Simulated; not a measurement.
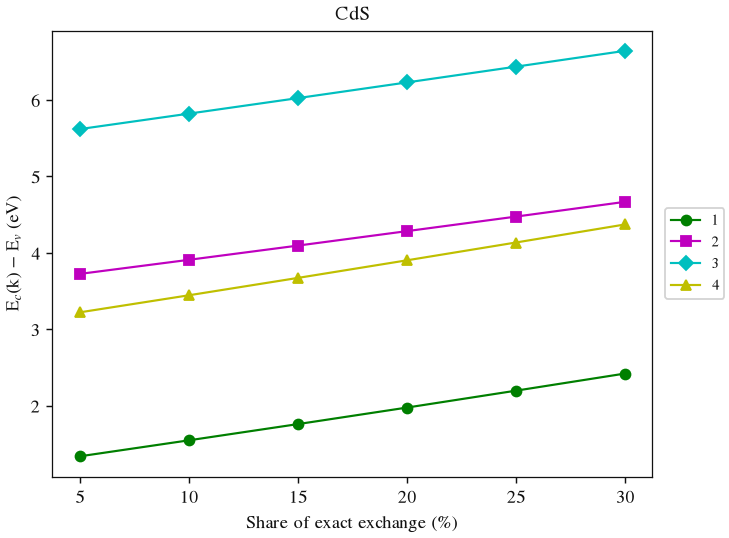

Lowest conduction level at each named k point, counted from the valence-band top at Γ. The curves are numbered.

System: zincblende CdS, space group F-43m, 2 atoms in the primitive cell; cubic a = 5.833 Å. The share of short-range exact exchange is varied in a hybrid of HSE form (ω = 0.2 Å⁻¹). Level of theory: built-in PAW, no spin polarisation, no spin-orbit coupling, 4×4×4 k mesh, 420 eV cutoff.

> Which curve belongs to which k point: L, W, X and Γ?

1 is Γ; 2 is X; 3 is W; 4 is L. Γ rises by 1.08 eV, L rises by 1.15 eV, X rises by 0.95 eV and W rises by 1.02 eV.

> Which of these conduction levels is lowest, and does that change?

The lowest is the one at Γ, over the whole range, so among these points the gap stays direct.

The k mesh is coarse, so the values aren't converged, least of all with exact exchange. The PAW data sets were made with another functional. The usual form of CdS is wurtzite, though both occur.

Timing: 6 timed runs behind this (inputs of 2 atoms) took 6.7 to 7.7 s of wall time each (median 7.1 s), on 2 threads of Arm Neoverse V2. The hosts were shared with other jobs. The program was a development build.
